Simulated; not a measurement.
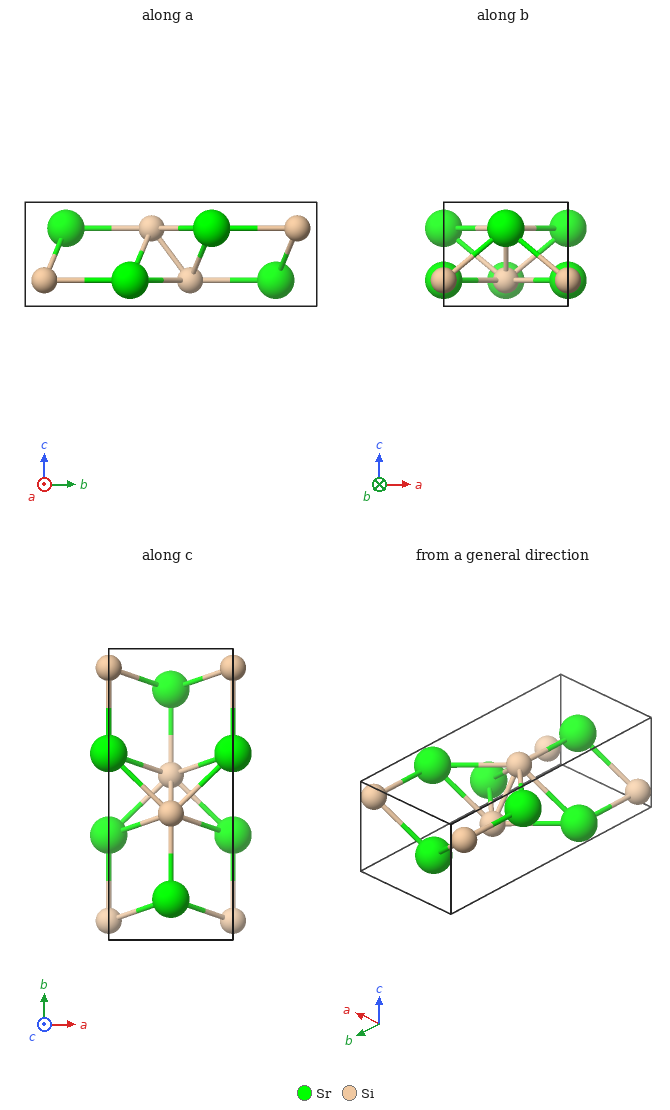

Figure: ball-and-stick view along the a axis, along the b axis, along the c axis and from a general direction. Lines trace the edges of the conventional unit cell.

Question: What composition does the cell have?

Answer: SrSi. The cell holds 4 Sr, 4 Si, counting shared atoms by their share.

Question: State the space group and its number.

Answer: Cmcm (No. 63), with Sr on 4c and Si on 4c.

Question: In how many dimensions do the bonds extend?

Answer: With all bonds counted the structure is a three-dimensional framework. Leaving out the bonds to Sr, what remains is Si chains along [001].

The initial geometry was a structure as deposited in the Crystallography Open Database. Earlier steps of the study may have refined or changed the cell and positions. An electronic-structure calculation with the program was run on it.

Timing: a run of the PBE single point behind this (4 atoms in its input) took 2.9 s (wall time) on one thread (processor not recorded). The program was a development build.
